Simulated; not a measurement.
# ZrCu (Pm-3m): notebook

Runs on ZrCu. Level: PBE. Tasks: single point.

All numbers are computed with an electronic-structure code; they aren't measurements. Logs are shortened: lines on timing, memory, paths and dates and some standing lists are left out, and cuts for length are marked.

## 1. Starting point

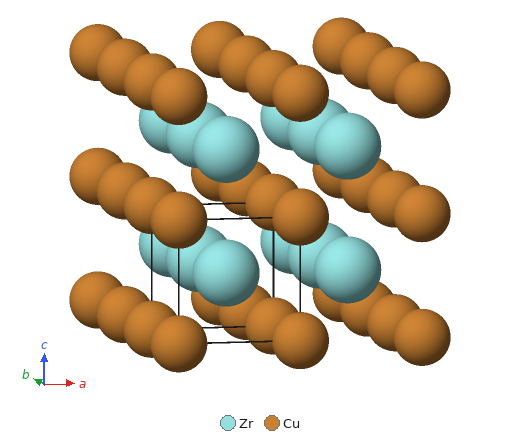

The structure, seen slightly off an axis (zirconium light teal, copper orange).

The cell comes from a database or a generator and needn't be the stable form of this composition.

## 2. Single point, PBE, 16.17 Å³/atom (volume scaled by 0.94)

input.yaml reads:

```yaml
crystal:
  lattice:
    - [3.1862647156, 0.0, 0.0]
    - [0.0, 3.1862647156, 0.0]
    - [0.0, 0.0, 3.1862647156]
  atoms:
    - { symbol: Zr, position: [0.5, 0.5, 0.5] }
    - { symbol: Cu, position: [0.0, 0.0, 0.0] }
kpoints:
  mp_grid: { grid: [8, 8, 8] }
scf:
  occupations: { method: fermi_dirac, width: 0.05 }
hamiltonian:
  xc: pbe
  pseudopotentials: { kind: all_electron, lapw: { basis_error: 0.0005 } }
output:
  forces: true
  stress: true
  eigenvalues: true
```

Potentials or basis: all-electron LAPW, scalar-relativistic.

Run with:

```console
> dft run input.yaml --threads 1 --pin off --max-ram 3072MiB --backend cpu --events-out ev --progress --plain --runs-dir out
```

What it wrote:

```text
Warning: RAYON_NUM_THREADS=1 ignored (pool sized by the plan → 1); use --threads N
LAPW: plane waves up to 8.184 Å⁻¹, error target 5.0e-4 eV per atom; small_component_spin mean_spin; Cu in spheres of 1.403 Å, 19 of its electrons in bands, Dirac shells []; Zr in spheres of 1.357 Å, 30 of its electrons in bands, Dirac shells [] (how accurate: hamiltonian.pseudopotentials.lapw.basis_error, Limitations)
Engine: dft, x86_64-unknown-linux-gnu
Pseudopotentials: kind: all_electron
Pseudopotential: Zr, LAPW, valence charge 30, lapw/all_electron/scalar/gaussian/Zr, Koelling and Harmon's equation, gaussian nucleus
Pseudopotential: Cu, LAPW, valence charge 19, lapw/all_electron/scalar/gaussian/Cu, Koelling and Harmon's equation, gaussian nucleus
Functional definition: PBE
  parameter kappa = 0.804
  parameter beta = 0.06672455060314922
  exchange = pbe_x(kappa = kappa, mu = beta*pi^2/3)
  correlation = pbe_c(beta = beta)
Crystal: 2 atoms, lattice volume = 32.348 Å³
Basis set: ecut = 255.16638422937748 eV, 305 PW (Γ), exchange–correlation at level 2
Bands: 30, of which v1, the nominal top of the filled ones, is band 25 counted from 1 (24 counted from 0)
Symmetry: 48 space group operations
Space group: Pm-3m (ITA 221), of the structure as read, at distance tolerance 3.2e-5 Å
k-points: 35 of 512
Non-local potential: Zr, projectors of the file, none
Non-local potential: Cu, projectors of the file, none
Initial density: superposition of atomic densities (chi_scale 0.1, normalization cell, long waves kept (reshape's long-wave potential 0.00 eV rms))
Initial wavefunctions: plane waves of lowest kinetic energy (no species holds an atomic orbital)
Functional: x = pbe(κ = 0.804, μ = 0.2195149727645171), c = pbe(β = 0.06672455060314922)
iter 1 solved again at ethr=7.27e-3 eV; its pass at ethr=1.00e-1 eV (dr2=3.56e0 eV) is discarded
SCF iter   1: F=—  HF=-142964.559741 eV  |F-HF|=—  |Δ(HF+E_count)|=         —  Δρ=8.37e-2  dr2=3.57e0  ethr=7.27e-3  ⟨swp⟩=2.0  Hψ=6471  notcnv=0
preconditioner: auto → Kerker (q_TF=auto, 2.924 Å⁻¹)  [metal: Δε(μ)=0.037 eV  Ē_g=13.158 eV  σ=0.050 eV  W_gap=0.18  n_scr=18 (ndim 8)  ℏωp=29.9 eV  f_vac=0.000  D(μ)=3.61/eV (n_scr^D=56)]
SCF iter   2: F=—  HF=-142982.510316 eV  |F-HF|=—  |Δ(HF+E_count)|=    1.80e1  Δρ=8.64e-2  dr2=4.37e0  ethr=7.27e-3  ⟨swp⟩=3.0  Hψ=3264  notcnv=0
SCF iter   3: F=—  HF=-142967.116269 eV  |F-HF|=—  |Δ(HF+E_count)|=    1.54e1  Δρ=5.83e-2  dr2=2.03e0  ethr=7.27e-3  ⟨swp⟩=2.0  Hψ=2975  notcnv=0
iter 4 solved again at ethr=1.46e-4 eV; its pass at ethr=4.14e-3 eV (dr2=7.14e-2 eV) is discarded
SCF iter   4: F=—  HF=-142961.585133 eV  |F-HF|=—  |Δ(HF+E_count)|=    5.53e0  Δρ=1.12e-2  dr2=7.14e-2  ethr=1.46e-4  ⟨swp⟩=2.0  Hψ=5186  notcnv=0
SCF iter   5: F=—  HF=-142961.633774 eV  |F-HF|=—  |Δ(HF+E_count)|=         —  Δρ=9.13e-3  dr2=5.22e-2  ethr=1.46e-4  ⟨swp⟩=2.0  Hψ=3123  notcnv=0
the basis was enlarged: its passes take 95.2 KiB over the memory plan, 1 of 1 planned eigensolver slots
SCF iter   6: F=—  HF=-142961.565777 eV  |F-HF|=—  |Δ(HF+E_count)|=   6.80e-2  Δρ=2.59e-3  dr2=3.35e-3  ethr=1.07e-4  ⟨swp⟩=2.0  Hψ=2942  notcnv=0
SCF iter   7: F=—  HF=-142961.566378 eV  |F-HF|=—  |Δ(HF+E_count)|=   6.02e-4  Δρ=1.66e-3  dr2=1.57e-3  ethr=6.83e-6  ⟨swp⟩=2.0  Hψ=3112  notcnv=0
SCF iter   8: F=—  HF=-142961.564830 eV  |F-HF|=—  |Δ(HF+E_count)|=   1.55e-3  Δρ=9.20e-4  dr2=5.07e-4  ethr=3.21e-6  ⟨swp⟩=2.0  Hψ=3111  notcnv=0
SCF iter   9: F=—  HF=-142961.564381 eV  |F-HF|=—  |Δ(HF+E_count)|=   4.49e-4  Δρ=3.02e-4  dr2=5.71e-5  ethr=1.04e-6  ⟨swp⟩=2.0  Hψ=3111  notcnv=0
SCF iter  10: F=—  HF=-142961.564341 eV  |F-HF|=—  |Δ(HF+E_count)|=   4.00e-5  Δρ=3.15e-5  dr2=2.20e-7  ethr=1.17e-7  ⟨swp⟩=2.0  Hψ=3111  notcnv=0
SCF iter  11: F=—  HF=-142961.564339 eV  |F-HF|=—  |Δ(HF+E_count)|=   1.96e-6  Δρ=1.70e-5  dr2=1.23e-7  ethr=4.50e-10  ⟨swp⟩=3.0  Hψ=3255  notcnv=0
SCF iter  12: F=-142961.564339 eV  HF=-142961.564339 eV  |F-HF|=2.04e-10  |Δ(HF+E_count)|=   8.61e-9  Δρ=3.18e-6  dr2=3.31e-9  ethr=2.50e-10  ⟨swp⟩=2.0  Hψ=3111  notcnv=0
SCF 1 converged in 12 iterations: F = -142961.564339 eV  dr2 = 3.31e-9
SCF converged after 12 iterations
Free energy (F): -142961.564339 eV
Harris-Foulkes:  -142961.564339 eV  (|F-HF|=2.04e-10)
Internal energy: -142961.539084 eV  (E = F + TS)
E sigma→0 (E₀):  -142961.551711 eV
Entropy (-TS):   -0.025255 eV (-12.628 meV/atom)
Fermi energy:    17.661090 eV
--- Per-component energies (eV) ---
  E_band       = -4437.648088
  E_kinetic    = 146964.575969
  E_xc         = -4952.491604
  E_electrostatic = -284973.623448  (all electrons and nuclei)
  E_smearing   = -0.025255  (= −TS)
  E_closure    = 0.000000  (closes the sum)
  E_atoms      = -142950.343997  (free atoms, spherical and without spin; not in F)
  Σ components = -142961.564339   (vs F -142961.564339, Δ=0.00e0)
  Basis errors (estimates in eV, not in F): energy 1.2e-4 per atom: plane waves 1.0e-4 (5.2e-5 summed), levels above the bands 2.8e-65, relativity 2.3e-8, radial functions 1.7e-5, core shells 1.3e-11; eigenvalues (radial functions only) 7.3e-7; not estimated: angular momenta, meshes, grids; target (lapw.basis_error) 5.0e-4; muffin-tin radii Cu 1.403 Å, Zr 1.357 Å
--- Forces (eV/Å), atoms counted from 1 ---
  atom   1  Zr    -0.00000000     0.00000000     0.00000000
  atom   2  Cu     0.00000000    -0.00000000     0.00000000
  max |Σ_I F_I| component: 1.23e-29 eV/Å
--- Stress (GPa, compression-positive) ---
       11.021981      -0.000000       0.000000
       -0.000000      11.021981       0.000000
        0.000000       0.000000      11.021981
  P = ⅓ Tr σ = 11.0220 GPa (110.220 kbar)
--- Band table (eV; the first three rows and the last of 35) ---
  k-point 0: bands = ["-380.8507", "-293.7318", "-293.7318", "-293.7318", "-150.8899", "-150.8899", "-150.8899", "-150.8829", "-150.8829", "-95.4385", "-52.7990", "-52.7990", "-52.7990", "-30.9697", "-8.7708", "-8.7708", "-8.7708", "10.1815", "13.2264", "13.2264", "14.4721", "14.4721", "14.4721", "17.5765", "17.5765", "21.9710", "21.9710", "21.9710", "24.8794", "24.8794"]
  k-point 1: bands = ["-380.8507", "-293.7318", "-293.7318", "-293.7318", "-150.8899", "-150.8899", "-150.8899", "-150.8829", "-150.8829", "-95.4385", "-52.7995", "-52.7989", "-52.7989", "-30.9618", "-8.8624", "-8.7635", "-8.7635", "10.4890", "13.3195", "13.3573", "14.4626", "14.4626", "14.4934", "17.5042", "17.6397", "21.1285", "21.1285", "21.9490", "24.0049", "25.9487"]
  k-point 2: bands = ["-380.8507", "-293.7318", "-293.7318", "-293.7318", "-150.8899", "-150.8899", "-150.8899", "-150.8829", "-150.8829", "-95.4385", "-52.8007", "-52.7988", "-52.7988", "-30.9426", "-9.0778", "-8.7459", "-8.7459", "11.3404", "13.5653", "13.6533", "14.4439", "14.4439", "14.5456", "17.3060", "17.4915", "19.9075", "19.9075", "21.8950", "22.9342", "27.8672"]
  k-point 34: bands = ["-380.8507", "-293.7318", "-293.7318", "-293.7318", "-150.8899", "-150.8899", "-150.8899", "-150.8829", "-150.8829", "-95.4381", "-52.8018", "-52.8018", "-52.8018", "-30.8142", "-9.2025", "-9.2025", "-9.2025", "14.1609", "14.1609", "14.1609", "14.9535", "14.9535", "15.0175", "15.0175", "15.0175", "20.4548", "23.4690", "23.4690", "25.2899", "25.2899"]
```

Wall time 26 s (1 thread of Intel Xeon at 2.50GHz (Skylake/Cascade Lake), shared host); peak memory 0.35 GiB.

Results:

```
Free energy            : -142961.5643 eV
Pressure               : 11.0 GPa
Band gap on the k mesh : none (metal or under the smearing width)
```

## 3. Single point, PBE, 16.52 Å³/atom (volume scaled by 0.96)

Edit input.yaml of step 2 so:

```diff
@@ -2,5 +2,5 @@
   lattice:
-    - [3.1862647156, 0.0, 0.0]
-    - [0.0, 3.1862647156, 0.0]
-    - [0.0, 0.0, 3.1862647156]
+    - [3.2087039388, 0.0, 0.0]
+    - [0.0, 3.2087039388, 0.0]
+    - [0.0, 0.0, 3.2087039388]
   atoms:
```

Potentials or basis: all-electron LAPW, scalar-relativistic.

Run with:

```console
> dft run input.yaml --threads 1 --pin off --max-ram 3072MiB --backend cpu --events-out ev --progress --plain --runs-dir out
```

Wall time 27 s (1 thread of Intel Xeon at 2.50GHz (Skylake/Cascade Lake), shared host); peak memory 0.35 GiB.

It converged, with:

* Free energy: -142961.6045 eV
* Pressure: 7.8 GPa
* Band gap on the k mesh: none (metal or under the smearing width)

## 4. Single point, PBE, 16.86 Å³/atom (volume scaled by 0.98)

Edit input.yaml of step 3 so:

```diff
@@ -2,5 +2,5 @@
   lattice:
-    - [3.2087039388, 0.0, 0.0]
-    - [0.0, 3.2087039388, 0.0]
-    - [0.0, 0.0, 3.2087039388]
+    - [3.2308336308, 0.0, 0.0]
+    - [0.0, 3.2308336308, 0.0]
+    - [0.0, 0.0, 3.2308336308]
   atoms:
```

Run with:

```console
> dft run input.yaml --threads 1 --pin off --max-ram 3072MiB --backend cpu --events-out ev --progress --plain --runs-dir out
```

Wall time 23 s (1 thread of Intel Xeon at 2.50GHz (Skylake/Cascade Lake), shared host); peak memory 0.35 GiB.

It converged, with:

* Free energy: -142961.6314 eV
* Pressure: 4.8 GPa
* Band gap on the k mesh: none (metal or under the smearing width)

## 5. Single point, PBE, 17.21 Å³/atom

Edit input.yaml of step 4 so:

```diff
@@ -2,5 +2,5 @@
   lattice:
-    - [3.2308336308, 0.0, 0.0]
-    - [0.0, 3.2308336308, 0.0]
-    - [0.0, 0.0, 3.2308336308]
+    - [3.25266425, 0.0, 0.0]
+    - [0.0, 3.25266425, 0.0]
+    - [0.0, 0.0, 3.25266425]
   atoms:
```

Run with:

```console
> dft run input.yaml --threads 1 --pin off --max-ram 3072MiB --backend cpu --events-out ev --progress --plain --runs-dir out
```

Run time: 23 s. Hardware: 1 thread of Intel Xeon at 2.50GHz (Skylake/Cascade Lake), shared host; peak memory 0.35 GiB.

Results (log left out):

```yaml
Free_energy: -142961.6461 eV
Pressure: 2.1 GPa
Band_gap_on_the_k_mesh: none (metal or under the smearing width)
```

## 6. Single point, PBE, 17.55 Å³/atom (volume scaled by 1.02)

Edit input.yaml of step 5 so:

```diff
@@ -2,5 +2,5 @@
   lattice:
-    - [3.25266425, 0.0, 0.0]
-    - [0.0, 3.25266425, 0.0]
-    - [0.0, 0.0, 3.25266425]
+    - [3.2742057006, 0.0, 0.0]
+    - [0.0, 3.2742057006, 0.0]
+    - [0.0, 0.0, 3.2742057006]
   atoms:
```

Potentials or basis: all-electron LAPW, scalar-relativistic.

Run with:

```console
> dft run input.yaml --threads 1 --pin off --max-ram 3072MiB --backend cpu --events-out ev --progress --plain --runs-dir out
```

It took 22 s on 1 thread of Intel Xeon at 2.50GHz (Skylake/Cascade Lake), shared host; peak memory 0.35 GiB.

It converged, with:

| Property | Result |
| --- | --- |
| Free energy | -142961.6500 eV |
| Pressure | -0.3 GPa |
| Band gap on the k mesh | none (metal or under the smearing width) |

## 7. Single point, PBE, 17.89 Å³/atom (volume scaled by 1.04)

Edit input.yaml of step 6 so:

```diff
@@ -2,5 +2,5 @@
   lattice:
-    - [3.2742057006, 0.0, 0.0]
-    - [0.0, 3.2742057006, 0.0]
-    - [0.0, 0.0, 3.2742057006]
+    - [3.2954673724, 0.0, 0.0]
+    - [0.0, 3.2954673724, 0.0]
+    - [0.0, 0.0, 3.2954673724]
   atoms:
```

Run with:

```console
> dft run input.yaml --threads 1 --pin off --max-ram 3072MiB --backend cpu --events-out ev --progress --plain --runs-dir out
```

It took 23 s on 1 thread of Intel Xeon at 2.50GHz (Skylake/Cascade Lake), shared host; peak memory 0.35 GiB.

Results (log left out):

| Property | Result |
| --- | --- |
| Free energy | -142961.6440 eV |
| Pressure | -2.5 GPa |
| Band gap on the k mesh | none (metal or under the smearing width) |

## 8. Single point, PBE, 18.24 Å³/atom (volume scaled by 1.06)

Edit input.yaml of step 7 so:

```diff
@@ -2,5 +2,5 @@
   lattice:
-    - [3.2954673724, 0.0, 0.0]
-    - [0.0, 3.2954673724, 0.0]
-    - [0.0, 0.0, 3.2954673724]
+    - [3.3164581763, 0.0, 0.0]
+    - [0.0, 3.3164581763, 0.0]
+    - [0.0, 0.0, 3.3164581763]
   atoms:
```

Run with:

```console
> dft run input.yaml --threads 1 --pin off --max-ram 3072MiB --backend cpu --events-out ev --progress --plain --runs-dir out
```

It took 26 s on 1 thread of Intel Xeon at 2.50GHz (Skylake/Cascade Lake), shared host; peak memory 0.35 GiB.

It converged, with:

| Quantity | Value |
| --- | --- |
| Free energy | -142961.6291 eV |
| Pressure | -4.4 GPa |
| Band gap on the k mesh | none (metal or under the smearing width) |
